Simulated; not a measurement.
Sb$_{2}$Os

Input

```
crystal:
  lattice:
    - [5.9381, 0.0, 0.0]
    - [0.0, 6.6961, 0.0]
    - [0.0, 0.0, 3.2044]
  atoms:
    - { symbol: Sb, position: [0.18045, 0.35889, 0.0] }
    - { symbol: Sb, position: [0.81955, 0.64111, 0.0] }
    - { symbol: Sb, position: [0.68045, 0.14111, 0.5] }
    - { symbol: Sb, position: [0.31955, 0.85889, 0.5] }
    - { symbol: Os, position: [0.0, 0.0, 0.0] }
    - { symbol: Os, position: [0.5, 0.5, 0.5] }
basis:
  ecutwfc: 420
kpoints:
  mp_grid: { grid: [6, 6, 12] }
hamiltonian:
  xc: pbe
scf:
  occupations: { method: gaussian, width: 0.02 }
output:
  forces: true
  stress: true
  eigenvalues: true
  populations: true
  write_density: true
  write_potential: true
  elf: true
  volumetric_format: npy
```

Launched as:

```sh
dft run input.yaml --threads 1 --pin off --max-ram 2560MiB --backend cpu --events-out ev --progress --plain --runs-dir out
```

Below, planes, directions and counts refer to the conventional cell (a = 5.94 Å, b = 6.70 Å, c = 3.20 Å, α = 90.00°, β = 90.00°, γ = 90.00°).

Space group Pnnm; computed pressure about 5 GPa in this cell; computed without spin polarisation.

All numbers below come from DFT PBE, scalar-relativistic, plane waves, PAW.

The density is the valence pseudo-density of a PAW calculation; it isn't the true density close to the nuclei.

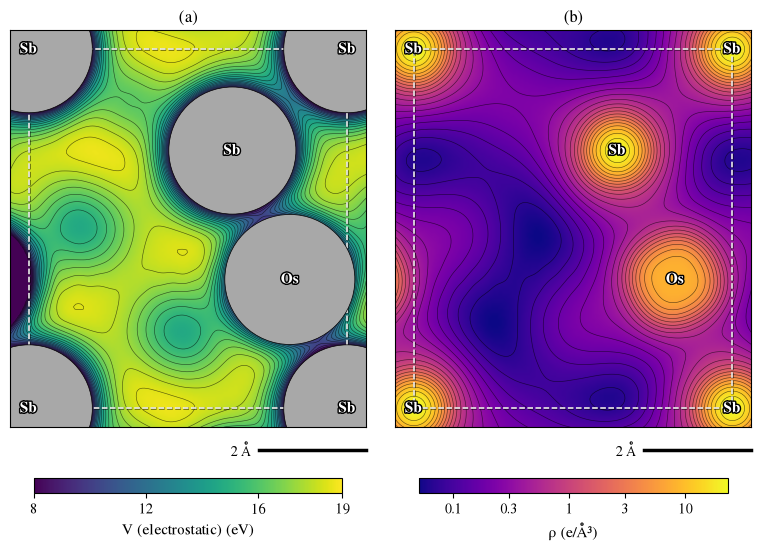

Figure 1. (a) electrostatic potential (local pseudopotential plus Hartree) felt by an electron; (b) valence charge density (pseudo) on the (001) plane of the conventional cell. Grey discs cover the atomic cores in the potential map.

**Describe what can be read from this map.**

- The section cuts through Sb and Os sites.
- Sb–Os (2.63 Å): ρ is about 0.51 e/Å³ halfway.
- Sb–Sb (2.86 Å): ρ is about 0.4 e/Å³ halfway.
- Between the atoms the lowest density in this plane is 0.05 e/Å³.
- Outside the cores the potential energy rises away from the atoms and is highest about 2.0 Å from the nearest atoms; its zero is arbitrary.

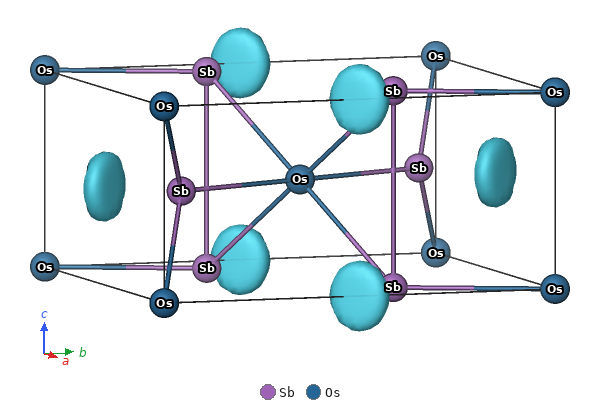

Figure 2. Isosurface of the ELF at 0.65 (cyan), seen slightly off an axis. Core shells and regions of very low density are left out. Sticks mark near contacts.

**Where are the electrons localised?**

The ELF exceeds this value in two regions between bonded Sb–Sb atoms (shared pairs), counted in one cell of 6 atoms. Regions shared between cells count once. Along the contacts the grid gives the following. Sb–Os (2.63 Å): the ELF is about 0.45 at the midpoint. Sb–Sb (2.86 Å): the ELF peaks at about 0.75 between the atoms.

**Does the calculation give a band gap?**

It is gapped, with a Kohn–Sham gap of 0.35 eV at the computed k-points, an upper bound to the gap of this method.

Cost: the PBE single point behind this (6 atoms in its input) took 60 s (wall time) on one thread of Arm Neoverse V1, with a peak memory of 0.73 GiB. The host was shared, so the time is rough. The program was a development build.
